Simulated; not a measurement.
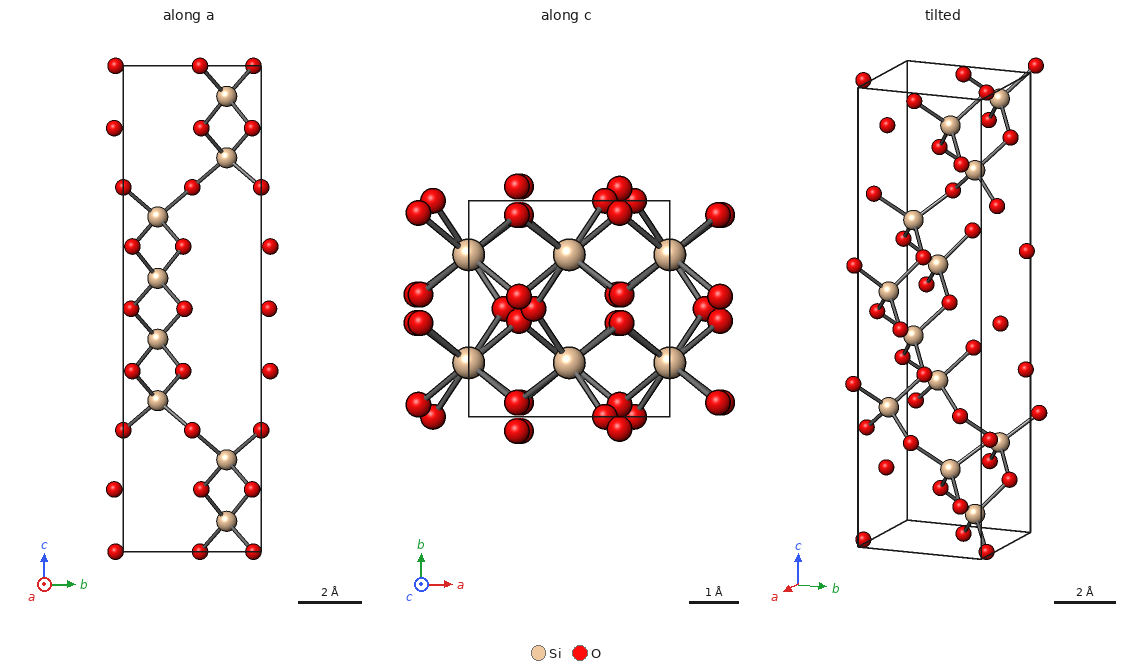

Drawn in the ball-and-stick manner and seen along the a axis, along the c axis and slightly off an axis. The conventional unit cell is drawn as a box. Some atoms of the next cells are drawn as well.

Notes on the structure:

- The stoichiometry is SiO$_{2}$.
- Its lattice is body-centred orthorhombic, its space group I2_12_12_1 (No. 24).
- Content of the cell: 8 Si, 16 O (Z = 8).
- The neighbours of Si are four O in a distorted tetrahedral arrangement at about 1.6 Å. O is linked to two Si in a bent arrangement at about 1.6 Å.
- The bonds build a three-dimensional framework.

The initial geometry was a structure as deposited in the Crystallography Open Database. The atoms were relaxed in a fixed cell with the program, DFT, PBE, plane-wave PAW, scalar-relativistic.

The run behind this (12 atoms in its input) took 36 s of wall time on 4 threads of Arm Neoverse N1, with a peak memory of 0.6 GiB. The host was shared with other jobs. The program was a development build.
